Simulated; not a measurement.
## Rh: a changed input and its effect

System: Rh (4 atoms in the cell).
Method of the first run: Kohn-Sham DFT of a periodic cell, LDA, built-in PAW, no spin polarisation.

The structure derives from a Materials Project entry. Text and figures count atoms from 1; the logs count them from 0 in places.

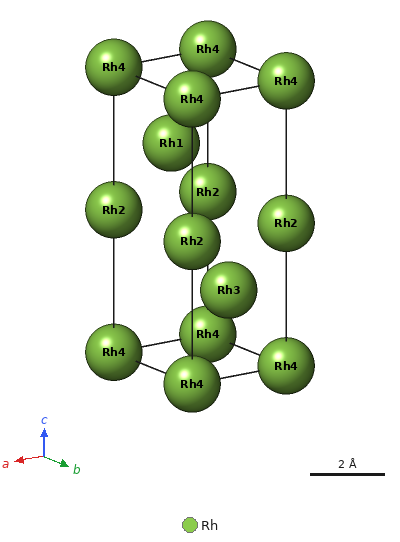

The structure (spheres-only view of the cell of the calculation, seen at an oblique angle; atoms are numbered from 1 in the order of the input). An atom can appear more than once, as a periodic image.

## The input, the first run
```yaml
crystal:
  lattice:
    - [2.7271663779, 0.0, 0.0]
    - [-1.3635831889, 2.3617953636, 0.0]
    - [0.0, 0.0, 8.9138474877]
  atoms:
    - { symbol: Rh, position: [0.6666666667, 0.3333333333, 0.75] }
    - { symbol: Rh, position: [0.0, 0.0, 0.5] }
    - { symbol: Rh, position: [0.3333333333, 0.6666666667, 0.25] }
    - { symbol: Rh, position: [0.0, 0.0, 0.0] }
hamiltonian:
  xc: lda
  pseudopotentials: { kind: paw }
kpoints:
  mp_grid: { grid: [11, 11, 3] }
scf:
  occupations: { method: fermi_dirac, width: 0.05 }
output:
  forces: true
  stress: true
  eigenvalues: true
  write_density: true
  write_potential: true
  elf: true
  volumetric_format: npy
```

Command:
```bash
dft run input.yaml --threads 2 --pin off --max-ram 5632MiB --backend cpu --events-out ev --progress --plain --runs-dir out
```

Hardware: 2 threads of Arm Neoverse V2, 24 GiB of memory available, shared host.

## Output, shortened to warnings, some set-up lines, iterations and results (the first run)
```
Basis set: ecut = 420 eV, 1151 PW (Γ)
Symmetry: 24 space group operations
k-points: 32 of 363
Initial density: superposition of atomic densities (neutral atoms: chi_scale 0, normalization atom), corrected by the library's trained network
[...]
SCF iter   1: F=—  HF=-25114.233010 eV  |F-HF|=—  |Δ(HF+E_count)|=         —  Δρ=1.22e-2  dr2=5.22e-2  ethr=1.77e-3  ⟨swp⟩=6.5  Hψ=4582  notcnv=0  defer=4
SCF iter   2: F=—  HF=-25114.223097 eV  |F-HF|=—  |Δ(HF+E_count)|=   9.91e-3  Δρ=6.00e-3  dr2=1.04e-2  ethr=7.68e-5  ⟨swp⟩=2.4  Hψ=1994  notcnv=0  defer=7
SCF iter   3: F=—  HF=-25114.219216 eV  |F-HF|=—  |Δ(HF+E_count)|=   3.88e-3  Δρ=9.46e-4  dr2=1.37e-4  ethr=1.53e-5  ⟨swp⟩=2.0  Hψ=1830  notcnv=0  defer=7
SCF iter   4: F=—  HF=-25114.219175 eV  |F-HF|=—  |Δ(HF+E_count)|=   4.06e-5  Δρ=8.94e-5  dr2=2.06e-6  ethr=2.02e-7  ⟨swp⟩=2.4  Hψ=2207  notcnv=0  defer=7
SCF iter   5: F=—  HF=-25114.219175 eV  |F-HF|=—  |Δ(HF+E_count)|=   1.81e-7  Δρ=2.35e-5  dr2=9.94e-8  ethr=3.04e-9  ⟨swp⟩=2.3  Hψ=1871  notcnv=0  defer=7
SCF iter   6: F=-25114.219175 eV  HF=-25114.219175 eV  |F-HF|=1.83e-9  |Δ(HF+E_count)|=   1.70e-8  Δρ=3.25e-6  dr2=5.21e-9  ethr=1.46e-10  ⟨swp⟩=6.8  Hψ=7914  notcnv=0
SCF 1 converged in 6 iterations: F = -25114.219175 eV  dr2 = 5.21e-9
SCF converged after 6 iterations
Free energy (F): -25114.219175 eV
Harris-Foulkes:  -25114.219175 eV  (|F-HF|=1.83e-9)
Internal energy: -25114.164910 eV  (E = F + TS)
E sigma→0 (E₀):  -25114.192043 eV
Entropy (-TS):   -0.054265 eV (-13.566 meV/atom)
Fermi energy:    20.873664 eV
--- Per-component energies (eV) ---
  E_band       = -431.736001
  E_kinetic    = 2287.381045
  E_local      = -6482.493131  (includes V_loc(G=0)·N_el)
  E_nonlocal   = 1441.093207
  E_hartree    = 2263.630189
  E_xc         = -879.897322
  E_vxc        = -1109.264266  (∫ρ·V_xc dr)
  E_paw        = -13854.973945  (= ΣΔE_a)
  E_vpaw       = -1095.716009  (= ΣTr[D̂ρ^β])
  E_aug_tail   = 0.003041  (compensation charges beyond the density's cutoff)
  E_ewald      = -9891.397923
  E_core_change = 2.489929  (= ΣΔE_core)
  E_smearing   = -0.054265  (= −TS)
  E_closure    = -0.000000  (closes the sum)
  Σ components = -25114.219175   (vs F -25114.219175, Δ=0.00e0)
--- Forces (eV/Å), atoms counted from 1 ---
  atom   1  Rh    -0.00000000     0.00000000     0.00000000
  atom   2  Rh     0.00000000    -0.00000000     0.00000000
  atom   3  Rh     0.00000000    -0.00000000     0.00000000
  atom   4  Rh     0.00000000    -0.00000000     0.00000000
  max |Σ_I F_I| component: 9.25e-18 eV/Å
--- Stress (GPa, compression-positive) ---
      -20.106169       0.000000       0.000000
       -0.000000     -20.106169       0.000000
        0.000000       0.000000     -21.658780
  P = ⅓ Tr σ = -20.6237 GPa (-206.237 kbar)
```

The input of the second run differs as follows (lines with − go, lines with + come):
```diff
-  xc: lda
+  xc: r2scan
-  write_density: true
-  write_potential: true
-  elf: true
-  volumetric_format: npy
```

What does this change do to the results?

The total energies belong to different methods, so their difference says nothing on which is more stable or more accurate. The pressure goes from −20.62 to −10.89 GPa. The functional changes from LDA to r2SCAN. The SCF takes 8 iterations against 6. The default cutoff goes from 420 to 500 eV with the change. The plane waves at Γ go from 1151 to 1401. On the same kind of shared host the second run took about 2.1 times as long.

## Output, shortened to warnings, some set-up lines, iterations and results (the second run)
```
Basis set: ecut = 500 eV, 1401 PW (Γ), exchange–correlation on 80×80×288 points (64 copies of the dense FFT grid, shifted against one another)
Symmetry: 24 space group operations
k-points: 32 of 363
Initial density: superposition of atomic densities (neutral atoms: chi_scale 0, normalization atom), corrected by the library's trained network
[...]
SCF iter   1: F=—  HF=-25660.889187 eV  |F-HF|=—  |Δ(HF+E_count)|=         —  Δρ=1.05e-2  dr2=1.62e-2  dr2_τ=2.84e-2  ethr=1.77e-3  ⟨swp⟩=6.4  Hψ=4717  notcnv=0  defer=1
SCF iter   2: F=—  HF=-25660.927666 eV  |F-HF|=—  |Δ(HF+E_count)|=   3.85e-2  Δρ=6.50e-3  dr2=7.84e-3  dr2_τ=9.56e-4  ethr=2.38e-5  ⟨swp⟩=2.0  Hψ=2355  notcnv=0  defer=13
SCF iter   3: F=—  HF=-25660.930046 eV  |F-HF|=—  |Δ(HF+E_count)|=   2.38e-3  Δρ=1.10e-3  dr2=9.49e-4  dr2_τ=1.54e-4  ethr=1.15e-5  ⟨swp⟩=2.0  Hψ=2014  notcnv=0  defer=13
SCF iter   4: F=—  HF=-25660.930253 eV  |F-HF|=—  |Δ(HF+E_count)|=   2.07e-4  Δρ=1.45e-3  dr2=2.32e-3  dr2_τ=1.62e-4  ethr=1.40e-6  ⟨swp⟩=2.3  Hψ=2012  notcnv=0  defer=13  …
SCF iter   5: F=—  HF=-25660.930128 eV  |F-HF|=—  |Δ(HF+E_count)|=   1.25e-4  Δρ=3.01e-4  dr2=2.22e-5  dr2_τ=5.81e-6  ethr=1.40e-6  ⟨swp⟩=1.0  Hψ=1299  notcnv=0  defer=13
SCF iter   6: F=—  HF=-25660.930149 eV  |F-HF|=—  |Δ(HF+E_count)|=   2.11e-5  Δρ=8.99e-5  dr2=3.44e-6  dr2_τ=7.72e-7  ethr=3.26e-8  ⟨swp⟩=2.0  Hψ=1882  notcnv=0  defer=13
SCF iter   7: F=—  HF=-25660.930153 eV  |F-HF|=—  |Δ(HF+E_count)|=   3.84e-6  Δρ=3.54e-5  dr2=3.55e-7  dr2_τ=3.99e-8  ethr=5.06e-9  ⟨swp⟩=2.0  Hψ=1873  notcnv=0  defer=13
SCF iter   8: F=-25660.930153 eV  HF=-25660.930153 eV  |F-HF|=3.55e-8  |Δ(HF+E_count)|=   7.84e-7  Δρ=9.34e-6  dr2=4.67e-8  dr2_τ=2.20e-9  ethr=1.47e-10  ⟨swp⟩=6.5  Hψ=5074  …
SCF 1 converged in 8 iterations: F = -25660.930153 eV  dr2 = 4.67e-8
SCF converged after 8 iterations
Free energy (F): -25660.930153 eV
Harris-Foulkes:  -25660.930153 eV  (|F-HF|=3.55e-8)
Internal energy: -25660.876436 eV  (E = F + TS)
E sigma→0 (E₀):  -25660.903295 eV
Entropy (-TS):   -0.053717 eV (-13.429 meV/atom)
Fermi energy:    21.014508 eV
--- Per-component energies (eV) ---
  E_band       = -480.401408
  E_kinetic    = 2287.088981
  E_local      = -6468.340761  (includes V_loc(G=0)·N_el)
  E_nonlocal   = 1421.865707
  E_hartree    = 2272.963089
  E_xc         = -864.821191
  E_vxc        = -1252.941608  (∫ρ·V_xc dr)
  E_paw        = -14416.757293  (= ΣΔE_a)
  E_vpaw       = -1098.838690  (= ΣTr[D̂ρ^β])
  E_aug_tail   = 0.002792  (compensation charges beyond the density's cutoff)
  E_vtau       = 84.840328  (kinetic-family band-sum trace: ∫τ·v_τ [+ j·A + Jᵃ·Aᵃ] dr)
  E_ewald      = -9891.397923
  E_core_change = -1.479838  (= ΣΔE_core)
  E_smearing   = -0.053717  (= −TS)
  E_closure    = -0.000000  (closes the sum)
  Σ components = -25660.930153   (vs F -25660.930153, Δ=0.00e0)
--- Forces (eV/Å), atoms counted from 1 ---
  atom   1  Rh     0.00000000     0.00000000     0.00000000
  atom   2  Rh    -0.00000000     0.00000000    -0.00000000
  atom   3  Rh    -0.00000000    -0.00000000     0.00000000
  atom   4  Rh    -0.00000000     0.00000000     0.00000000
  max |Σ_I F_I| component: 9.25e-18 eV/Å
--- Stress (GPa, compression-positive) ---
      -10.425374       0.000000       0.000000
       -0.000000     -10.425374       0.000000
        0.000000       0.000000     -11.827540
  P = ⅓ Tr σ = -10.8928 GPa (-108.928 kbar)
```

## The two runs side by side

| quantity | the first run | the second run |
| --- | --- | --- |
| outcome | converged | converged |
| free energy per atom (eV) | −6278.5548 | −6415.2325 |
| energy per atom, smearing taken to zero (eV) | −6278.5480 | −6415.2258 |
| gap on the mesh (eV) | 0.00 | 0.00 |
| pressure (GPa) | −20.62 | −10.89 |
| largest force (eV/Å) | 0.000 | 0.000 |
| SCF iterations | 6 | 8 |
| irreducible k-points | 32 | 32 |
| plane waves at Γ | 1151 | 1401 |
| wall time (shared host) | 2.1 s | 4.4 s |

For the first run: The cell is under a tension of 21 GPa at this level, so it is not at its volume of zero pressure. For the second run: The cell is under a tension of 10.9 GPa at this level, so it is not at its volume of zero pressure.
